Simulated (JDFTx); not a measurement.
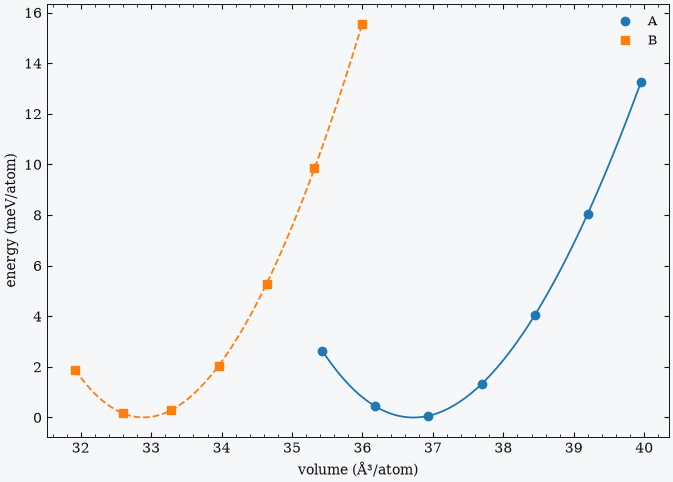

The figure compares two calculations of the energy against volume, each curve from its own zero. The first is for K₂S, space group Fm-3m (No. 225).

The cell holds 3 atoms.

Calculation (JDFTx 1.7.0 (patched build)): plane-wave DFT, no spin polarisation; energies at scaled volumes of the given cell, shape and fractions fixed, counted from the fit's minimum, third-order Birch-Murnaghan fit. Level: PBEsol.

k mesh 6×6×6; occupations Fermi–Dirac; smearing width 0.05 eV; potentials PseudoDojo SR PBEsol 0.4.1 standard; wave cutoff 1007 eV; density cutoff 8055 eV.

In the second, S is replaced by Se on all its sites, which gives K₂Se in the same structure. The second calculation uses wave cutoff 1170.09 eV.

Which of A and B is the second calculation, and what did the change do?

Answer. A. The equilibrium volume rises from 32.89 to 36.72 Å³/atom (+12 %) and the bulk modulus falls from 20.0 to 17.4 GPa (−13 %).

V0 and the bulk modulus come from third-order Birch–Murnaghan fits.
